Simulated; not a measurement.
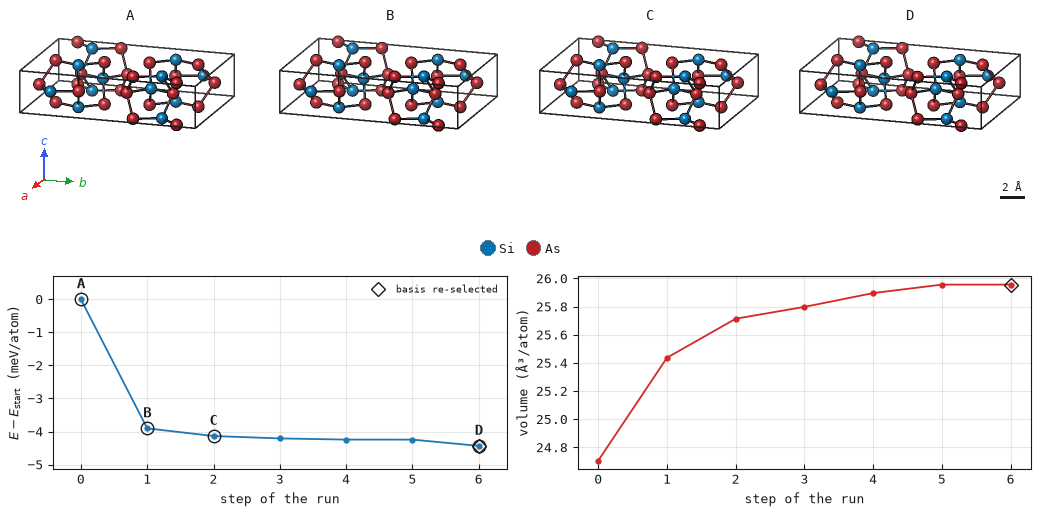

Frames of a relaxation of crystalline SiAs$_{2}$ (set up in Pbam), marked on the history of the run. Style: ball-and-stick. Shown: the cell of the calculation, slightly off an axis.

Method: DFT PBE, scalar-relativistic, plane waves, PAW. Set-up: plane-wave cutoff 420 eV; k-point mesh 4 × 2 × 8; occupations gaussian; smearing width 0.02 eV; no spin polarisation; cell and atoms relaxed; force threshold 0.01 eV/Å; at most 80 steps.

Describe the path.

The largest moves relative to the cell, 0.12 Å, are those of As atoms. By element the largest moves are As 0.12 Å, Si 0.07 Å. Cell: a 10.480 → 10.561 Å (+0.8 %), b 15.481 → 16.025 Å (+3.5 %), c 3.655 → 3.681 Å (+0.7 %). Volume +5.1 %. Some distances before and after: As–Si 2.372 → 2.397 Å, As–As 2.479 → 2.502 Å, As–Si 2.388 → 2.403 Å, As–Si 2.435 → 2.449 Å. The space group stays Pbam (No. 55). After 5 accepted moves (6 points after the start) the energy has fallen by 4.4 meV per atom. The largest force component goes from 0.28 to 0.0042 eV/Å. The pressure goes from 1.71 to 0.01 GPa. The SCF was repeated once at an unchanged geometry on a basis and grid sized afresh for the cell, which shifted the energy by 0.2 meV per atom at most. Energy changes below include the shifts from bases selected anew. From step 0 to 1: As atoms move most (0.04 Å), volume +3.0 %, energy −3.9 meV per atom. From step 1 to 2: As atoms move most (0.04 Å), volume +1.1 %, energy −0.2 meV per atom. From step 2 to 6: As atoms move most (0.04 Å), volume +0.9 %, energy −0.3 meV per atom.

```json
{"step": "0", "E − E(0), meV/atom": "0.00", "largest force component, eV/Å": "0.2754", "pressure, GPa": "1.71", "volume, Å³/atom": "24.707", "note": ""}
{"step": "1", "E − E(0), meV/atom": "-3.90", "largest force component, eV/Å": "0.0706", "pressure, GPa": "0.17", "volume, Å³/atom": "25.437", "note": ""}
{"step": "2", "E − E(0), meV/atom": "-4.14", "largest force component, eV/Å": "0.0174", "pressure, GPa": "-0.05", "volume, Å³/atom": "25.714", "note": ""}
{"step": "3", "E − E(0), meV/atom": "-4.21", "largest force component, eV/Å": "0.0325", "pressure, GPa": "-0.05", "volume, Å³/atom": "25.798", "note": ""}
{"step": "4", "E − E(0), meV/atom": "-4.24", "largest force component, eV/Å": "0.0102", "pressure, GPa": "0.01", "volume, Å³/atom": "25.896", "note": ""}
{"step": "5", "E − E(0), meV/atom": "-4.25", "largest force component, eV/Å": "0.0040", "pressure, GPa": "0.00", "volume, Å³/atom": "25.956", "note": ""}
{"step": "6", "E − E(0), meV/atom": "-4.43", "largest force component, eV/Å": "0.0042", "pressure, GPa": "0.01", "volume, Å³/atom": "25.956", "note": "same geometry, new basis"}
```

Run time: the PBE cell relaxation behind this (24 atoms in its input) took 5.4 min (wall time) on 4 threads of Intel Xeon Platinum 8488C (Sapphire Rapids), with a peak memory of 3.7 GiB. Launch command: `dft run input.yaml --threads 4 --pin off --max-ram 8192MiB --backend cpu --events-out ev --progress --plain --runs-dir out`. The host was shared, and the program was a development build.
